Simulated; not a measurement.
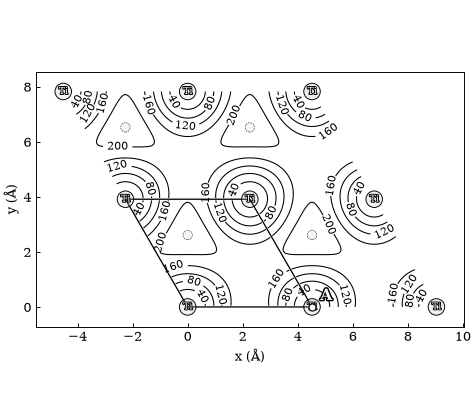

CO on a Ti(111) slab cut from the Im-3m phase, its upper half relaxed before the scan (6 atoms of substrate and one adsorbate in a 1 × 1 cell). CO (O end down) is moved over the surface cell at a fixed height above a rigid substrate; the origin of the map has the adsorbate above Ti6; the height is held at 2.70 Å. Places are given modulo a cell vector. The map is drawn in real space over the plane of the surface. Grid: 6 × 6 points; 10 points were computed and 26 follow by symmetry. Energies are in meV, from the lowest grid point. With one adsorbate in each 1 × 1 cell, its nearest image is 4.5 Å away, so neighbouring adsorbates interact. At a fixed height the lowest place need not be the adsorption site. The runs have no spin polarisation; a magnetic state may lie lower. Method: DFT PBE+D3(BJ), scalar-relativistic, plane waves, PAW. Settings: cutoff 420 eV, k-mesh 6×6×1, gaussian smearing 0.1 eV, no spin polarisation.

Drawn: contour lines labelled in meV, labelled circles for the atoms of the top layer and small ones for the second layer, the outline of one cell of the 2 × 2 shown, the point A. Between grid points the surface is interpolated.

Question: What is the easiest way out of the well at A, and how high is the barrier?

Answer: The easiest path leads from the well at the top site over a surface Ti atom, (0/6, 0/6) of the cell vectors to its copy one period on. Its highest point lies about 194 meV above the bottom of the first well on the interpolated surface, at about (0.88, 0.44) of the cell vectors. This is the barrier on the constrained surface; relaxing the other coordinates would change it.

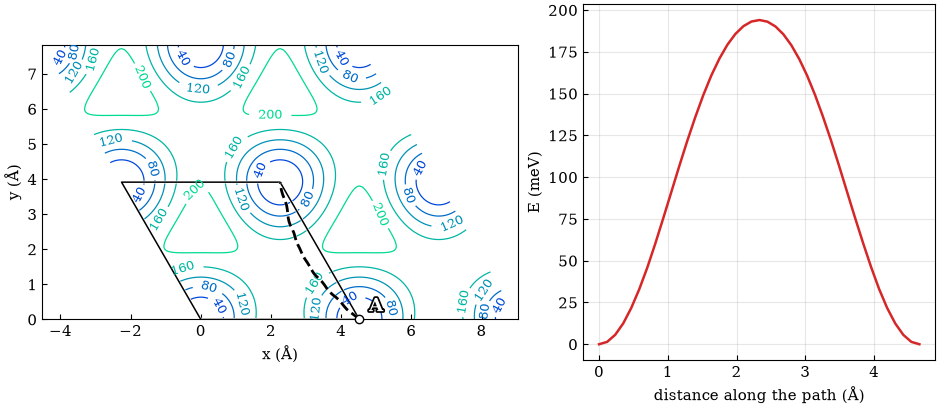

Drawn: contour lines labelled in meV, a line along the lowest path, the outline of one cell of the 2 × 2 shown, the energy along the path at the right. Between grid points the surface is interpolated.

PAW datasets: the set soft_1.

The run behind this (8 atoms in its input) took 12 min of wall time on one thread of AMD EPYC 7R43 (Zen 3). Launch command: `dft run input.yaml --threads 1 --pin off --max-ram 3072MiB --backend cpu --events-out ev --progress --plain --runs-dir out`. The host was shared, and the program was a development build.
